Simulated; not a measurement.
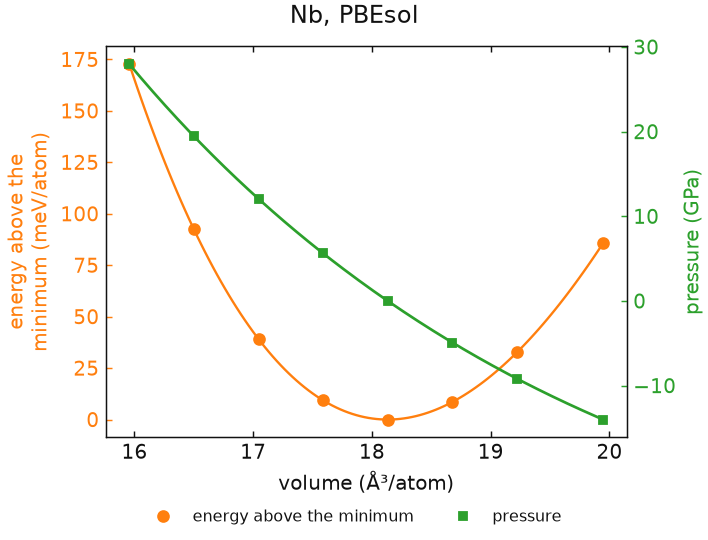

Plotted: energy above the minimum and pressure against volume for Nb, space group Fm-3m (No. 225).

Cell as given: a = 2.949 Å, b = 2.949 Å, c = 2.949 Å, α = 60.00°, β = 60.00°, γ = 60.00°; 1 atom.

Calculation: third-order Birch-Murnaghan fit to density functional energies at scaled volumes of the given relaxed cell, shape and atoms relaxed at each volume (as far as symmetry leaves them free); energies count from the fitted minimum; plane waves with PAW datasets, Γ-centred k mesh. Level: PBEsol, no spin polarisation.

```csv
setting,value
wave cutoff,420 eV
k mesh,18×18×18
occupations,Gaussian
smearing width,0.1 eV
```

Tabulate the plotted points.

```
volume (Å³/atom)  energy above the minimum (meV/atom)  pressure (GPa)
          15.957                                172.7           27.97
          16.501                                 92.4           19.45
          17.045                                 39.1           12.06
          17.589                                  9.3            5.62
          18.133                                  0.0            0.00
          18.677                                  8.5           -4.91
          19.221                                 32.7           -9.18
          19.947                                 85.7          -14.01
```

Wall time of the runs, where recorded: PBEsol single point (7 runs), 1 to 1.9 s each; PBEsol cell relaxation, 14 s. They ran on one thread of Arm Neoverse V2 or Intel Xeon 6975P-C (Granite Rapids). Launch command: `dft run input.yaml --threads 1 --pin off --max-ram 2560MiB --backend cpu --events-out ev --progress --plain --runs-dir out`. This isn't a like-for-like benchmark. The hosts were shared, and the program was a development build.
